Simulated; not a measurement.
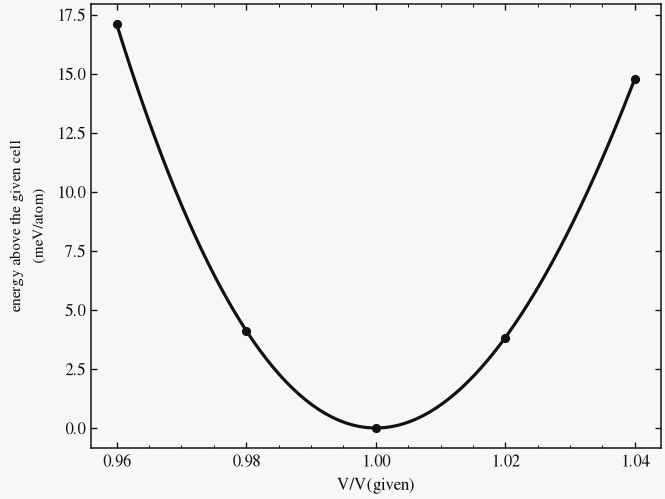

The plot gives the computed energy above the given cell against V/V(given).

Method: plane-wave density functional theory, PAW datasets, Gaussian smearing 0.05 eV: equation of state, the given zero-pressure cell scaled in volume with shape and atoms relaxed. Level: r2SCAN with D3(BJ)-ATM, no spin polarisation. The state reached is without moments.

Q: For which of these solids was it computed?
A. TiTe₂, P-3m1 (No. 164), 27.2 Å³/atom
B. SiS₂, Ibam (No. 72), 24.6 Å³/atom
C. Si₂W, I4/mmm (No. 139), 13.3 Å³/atom

A: C, Si₂W: energy above the given cell from 0.00 meV/atom to 17.09 meV/atom. The others give: TiTe₂, energy above the given cell from 0.00 meV/atom to 4.87 meV/atom; SiS₂, energy above the given cell from 0.00 meV/atom to 1.43 meV/atom.

For Si₂W, limits of the calculation: no spin-orbit coupling, which matters for these elements.

For TiTe₂, limits of the calculation: no spin-orbit coupling, which matters for these elements.

Run times: 15 of the runs behind this (inputs of 3 to 6 atoms) needed 12 to 25 s of wall time each (median 13 s), on 4 threads of Arm Neoverse V1. The hosts were shared, and the program was a development build.
